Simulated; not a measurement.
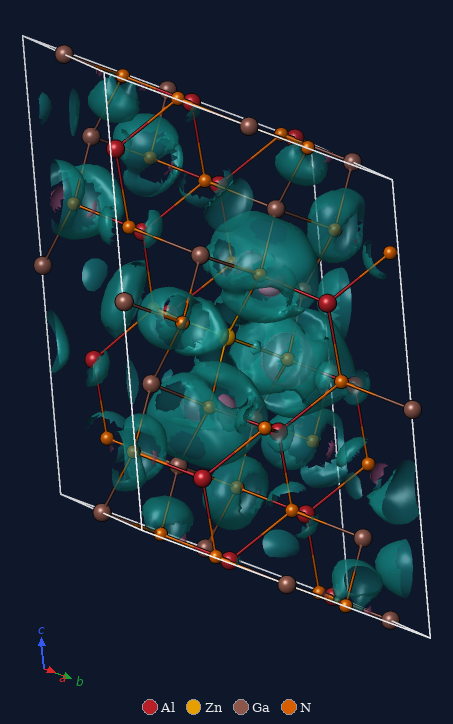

Figure 1: Zn on a gallium site in AlGaN2 (48-site supercell, charge −1 at the neutral defect's positions). Change of density from the neutral defect, for each electron added, positive where density is gained: teal surfaces at +0.004 and pink ones at −0.004 1/Å³, in the supercell (defect at the centre) seen slightly off an axis (the regions close to the nuclei are left out). Cores are masked to 0.8 Å (Al), 0.8 Å (Zn), 0.8 Å (Ga) and 0.6 Å (N).

Host space group P3m1; k mesh 2×2×2, Gaussian smearing of 0.05 eV; spin-polarised; the charge is compensated by a uniform background, with no correction for the cell's size. The host cell comes from a database of computed structures, not from a measurement. Periodic copies of the defect are only 7.5 Å apart, so its states may overlap. The defect started at one place with small seeded moments; other sites and spin states weren't tried.

Level of theory: DFT PBE, scalar-relativistic, plane waves, PAW.

In a PAW calculation such maps are meaningful between the atoms, not at the nuclei.

Q: Where does the charge come from or go?

A: The map is the change of the whole density, so it holds the host's screening as well as the carrier: about 10 % of it stands above the even share that like atoms far from the site hold, and about 25 % lies on the five atoms within 2.1 Å of the site, out of 48. The largest shares are on three N atoms 2.0 Å from the site (20 % together).
- Shares are sums over atomic cells sized by the Bader volumes.
- Neither charge state keeps a moment in this calculation; in the one with an odd electron count both spins share partly filled bands, which isn't shown to be the ground state.
- The neutral cell has no gap at its Fermi level: its highest electrons sit in a partly filled band, so moments needn't be whole; PBE's narrow gaps, its spreading of carriers and the small cell can add to this.

Run times: 4 timed runs behind this (inputs of 48 atoms) took 11 s to 3.4 min of wall time each, on 4 threads of Intel Xeon Platinum 8488C (Sapphire Rapids). Launch command: `dft run input.yaml --threads 4 --pin off --max-ram 10240MiB --backend cpu --events-out ev --progress --plain --runs-dir out`. The machines were shared, so the times are rough. The program was a development build.
